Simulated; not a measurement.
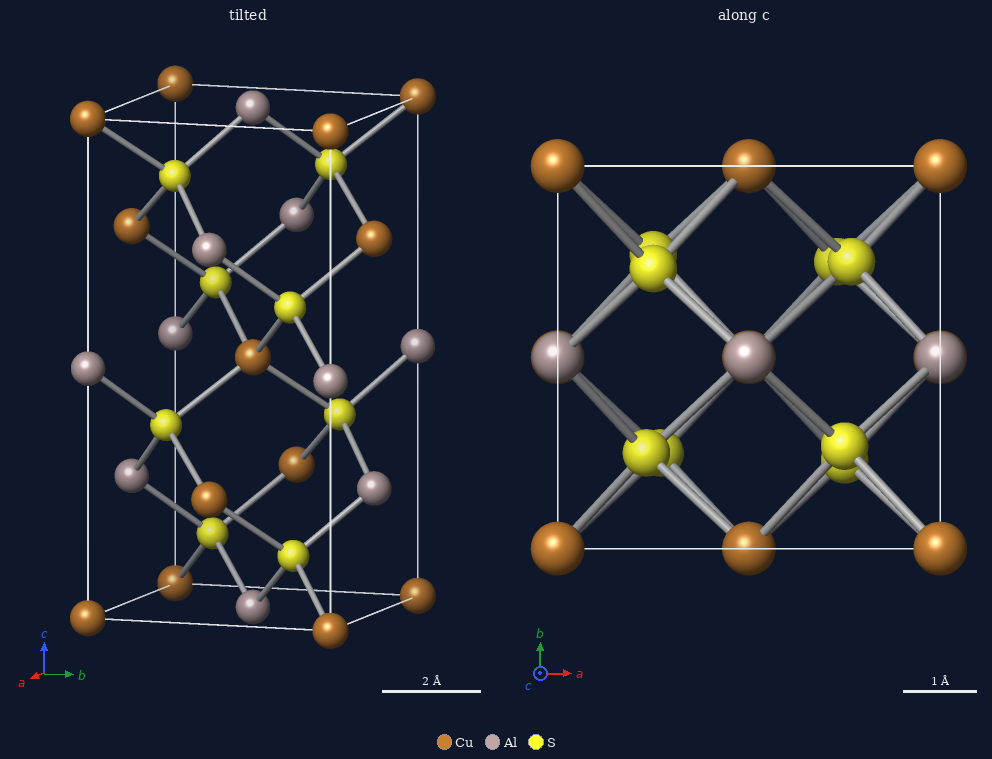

This ball-and-stick model is shown slightly off an axis and along the c axis. The conventional unit cell is drawn as a box. Cell: a = 5.27 Å, b = 5.27 Å, c = 10.33 Å, α = 90.00°, β = 90.00°, γ = 90.00°.

The picture shows a structure as deposited in the Crystallography Open Database, scaled to 96.6 % of the listed volume; the geometry isn't optimised. The program was used for an electronic-structure calculation on it.

Q: What structure is drawn here?

A: It has the composition AlCuS2. The lattice is body-centred tetragonal and the space group I-42d (No. 122). Among the common structure types it is chalcopyrite. One cell contains 4 Al, 4 Cu, 8 S, 16 atoms in all. Cu bonds to four S in a tetrahedral arrangement at about 2.3 Å. Al bonds to four S in a tetrahedral arrangement at about 2.2 Å. About every S there are two Cu and two Al in a tetrahedral arrangement (about 2.3 Å to Cu, 2.2 Å to Al). The bonds build a three-dimensional framework.

Setup: unnamed code, DFT, PAW plane waves, r2SCAN; wavefunction cutoff 500 eV, k-points about 0.24 Å⁻¹ apart, Fermi-Dirac smearing of 0.019 eV, no spin polarisation.

Q: Predict the gap.

A: A semiconductor at this level, with a gap of 2.34 eV on the k-mesh.

Q: How are the electrons shared out in a Bader analysis?

A: Al +2.36 e; Cu +0.53 e; S -1.45 e.

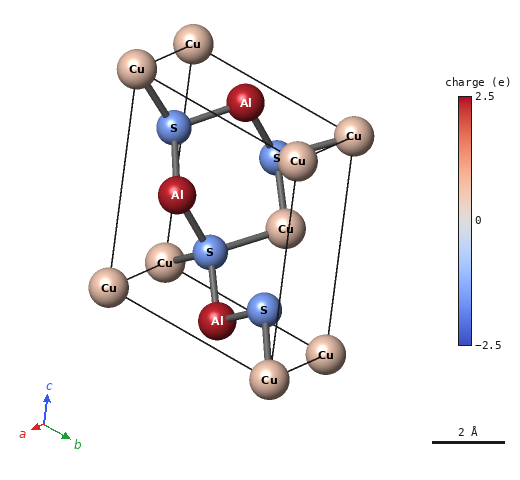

The atoms coloured by those charges. The run's cell of 8 atoms is drawn in a reduced setting, so axes and origin can differ from the first picture.

Q: Does this geometry sit at a stationary point of the energy?

A: No. The largest force is 0.82 eV/Å, on S. The pressure is 3.3 GPa, so the cell would expand.

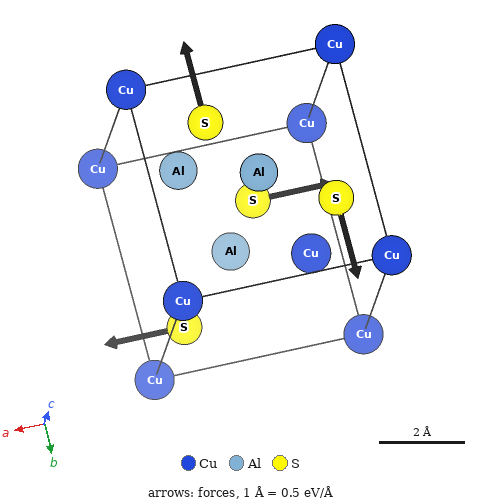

The forces as arrows. The run's cell of 8 atoms is drawn in a reduced setting, so axes and origin can differ from the first picture.

The run behind this (8 atoms in its input) took 1.7 min of wall time on one thread (processor not recorded). Command: `dft run input.yaml --threads 1 --pin off --max-ram 2560MiB --backend cpu --events-out ev --progress --plain --runs-dir out`. The program was a development build.
